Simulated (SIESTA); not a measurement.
# A series of single points on CuF₂

System: CuF₂ (3 atoms in the cell).
Method: Kohn-Sham DFT of a periodic cell, LDA, PseudoDojo 0.4 standard, converted to PSML, no spin polarisation (SIESTA 5.4.2).

The 7 runs differ only in the geometry, by an even scaling of the cell at fixed fractional positions. The structure derives from a Materials Project entry.

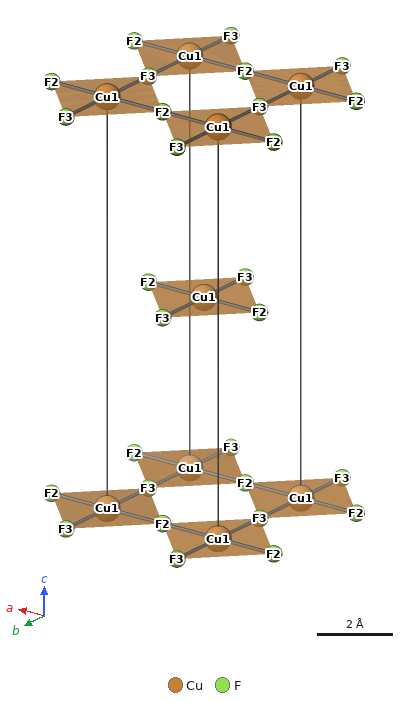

Figure 1. The structure of run 4 (polyhedral view of the cell 2 times as large as that of the calculation, set on its symmetry axes, seen at an oblique angle; polyhedra are completed across the faces of the cell; atoms are numbered from 1 in the order of the input). An atom can appear more than once, as a periodic image.

## Input of run 4
```
SystemName                      CuF2
SystemLabel                     CuF2
NumberOfSpecies                 2
NumberOfAtoms                   3
%block ChemicalSpeciesLabel
  1  29 Cu
  2   9 F
%endblock ChemicalSpeciesLabel

LatticeConstant                 1.0 Ang
%block LatticeVectors
    -1.8663990000     1.8663990000     5.9669310000
     1.8663990000    -1.8663990000     5.9669310000
     1.8663990000     1.8663990000    -5.9669310000
%endblock LatticeVectors
AtomicCoordinatesFormat         Fractional
%block AtomicCoordinatesAndAtomicSpecies
     0.0000000000     0.0000000000     0.0000000000  1  Cu
     0.0000000000     0.5000000000     0.5000000000  2  F
     0.5000000000     0.0000000000     0.5000000000  2  F
%endblock AtomicCoordinatesAndAtomicSpecies

%block kgrid.MonkhorstPack
   10   0   0  0.0
    0  10   0  0.0
    0   0  10  0.0
%endblock kgrid.MonkhorstPack
XC.Functional                   LDA
XC.Authors                      PW92
PAO.BasisSize                   DZP
PAO.EnergyShift                 0.003 Ry
Mesh.Cutoff                     800 Ry
OccupationFunction              FD
ElectronicTemperature           0.05 eV
MaxSCFIterations                120
SCF.MustConverge                false
SCF.Mixer.Method                Pulay
SCF.Mixer.Weight                0.25
SCF.Mixer.History               8
SCF.DM.Tolerance                5.0e-05
SCF.H.Tolerance                 1.0e-03 eV
WriteForces                     true
Charge.Mulliken                 end
BandLinesScale                  ReciprocalLatticeVectors
%block BandLines
    1    0.000000   0.000000   0.000000  \Gamma
   14   -0.500000   0.500000   0.000000  X
    2   -0.500000   0.500000  -0.048919  Y
    9   -0.274459   0.274459  -0.274459  S
   11    0.000000   0.000000   0.000000  \Gamma
    6    0.500000   0.500000  -0.500000  Z
    9    0.274459   0.725541  -0.725541  S1
    3    0.000000   0.500000  -0.500000  N
   10   -0.250000   0.750000  -0.250000  P
    3    0.048919   0.951081  -0.500000  Y1
   12    0.500000   0.500000  -0.500000  Z
    1   -0.500000   0.500000   0.000000  X
    3   -0.250000   0.750000  -0.250000  P
%endblock BandLines
%block PAO.Basis
  Cu 5
  n=3 0 2
    2.379 0.000
  n=4 0 2
    7.181 0.000
  n=3 1 2
    2.662 0.000
  n=4 1 1
    7.181
  n=3 2 2
    4.908 0.000
%endblock PAO.Basis
```

Command:
```bash
siesta CuF2.fdf > CuF2.out 2>&1
```

Lattice vectors (Å) and fractional positions of run 4:
```
  -1.866399    1.866399    5.966931
   1.866399   -1.866399    5.966931
   1.866399    1.866399   -5.966931
Cu  0.000000  0.000000  0.000000
F   0.000000  0.500000  0.500000
F   0.500000  0.000000  0.500000
```

Run 6 has the same physical settings and fractional positions; its lattice vectors (Å) are:
```
  -1.890960    1.890960    6.045452
   1.890960   -1.890960    6.045452
   1.890960    1.890960   -6.045452
```

## Results, with one run withheld

| run | volume per atom (Å³) | free energy per atom, from the lowest run given (meV) | pressure (GPa) |
| --- | --- | --- | --- |
| 1 | 26.051 | 0.00 | 0.36 |
| 2 | 26.605 | 0.66 | −0.72 |
| 3 | 27.160 | 4.86 | −1.69 |
| 4 | 27.714 | 12.24 | −2.55 |
| 5 | 28.268 | 22.37 | −3.29 |
| 6 | 28.823 | ? | ? |
| 7 | 29.377 | 49.65 | −4.54 |

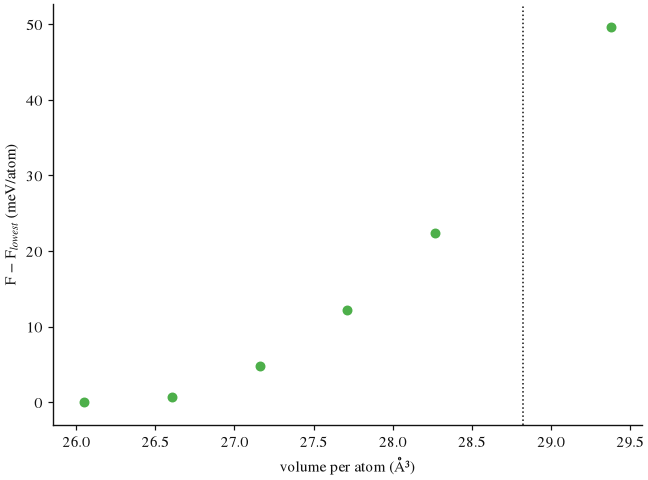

Figure 2. Free energy per atom of the runs given; the dotted line marks run 6.

Estimate the energy of run 6 from the others.

A cubic polynomial in V^(−2/3) (the Birch–Murnaghan form), fitted to the 6 runs given, misses them by at most 0.01 meV per atom. With x = V^(−2/3) − 0.10978 Å⁻², it reads F = 8.9423 − 5203 x + 7.2742e+05 x² + 3.4978e+06 x³ (meV per atom). At run 6 it gives 34.95 meV per atom, and the run itself gives 34.93. The slope of the fit gives a pressure −dF/dV of −3.96 GPa there, and the run prints −3.95 GPa. The fit has its minimum at 26.232 Å³ per atom, where V d²F/dV² gives 53.2 GPa. Cell shape and fractional positions are held, so this is the stiffness under even scaling; the relaxed bulk modulus wasn't computed and can be far lower in a crystal of layers, chains or molecules like this one.

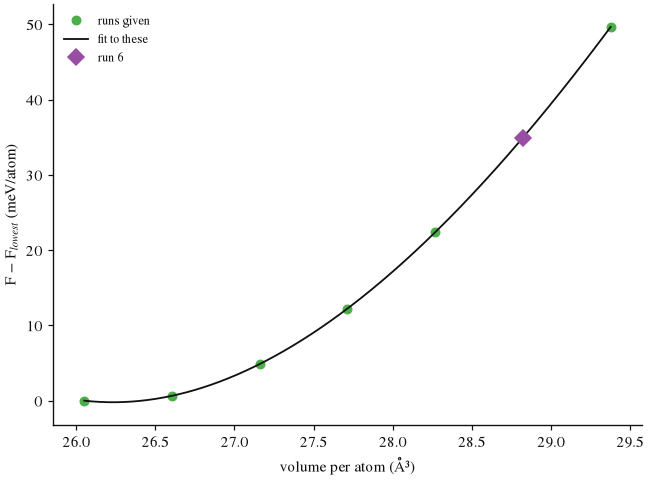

Figure 3. The fit and the withheld run.

## Some lines of the output (run 6)
```
[...]
outcell: Cell volume (Ang**3)        :     86.4676
stepf: Fermi-Dirac step function
siesta: Etot    =     -6468.829952
siesta: FreeEng =     -6468.847081
        iscf     Eharris(eV)        E_KS(eV)     FreeEng(eV)     dDmax    Ef(eV) dHmax(eV)
siesta: E_KS(eV) =            -6490.7344
siesta: E_KS - E_eggbox =     -6490.7344
siesta: Etot    =     -6490.734421
siesta: FreeEng =     -6490.744990
siesta:         Fermi =      -6.906568
siesta: Cell volume =         86.467586 Ang**3
    Orbital volume contribution        =           1.213450 eV
```

Notes: Points of doubt noted for this run: mulliken charges of long orbitals. The run has no spin polarisation, so a magnetic state may lie lower. With a small basis of atomic orbitals these values can differ much from converged plane-wave results.

Wall-clock times with 3 atoms in the input: LDA single point (6 runs), 26 to 31 s each; LDA band structure, 28 s. They ran on one thread of Arm Neoverse V1. Launch command of the longest: `siesta < CuF2.fdf > CuF2.out 2>&1`. Each time covers all that its run computed. The hosts were shared, so the times are rough.
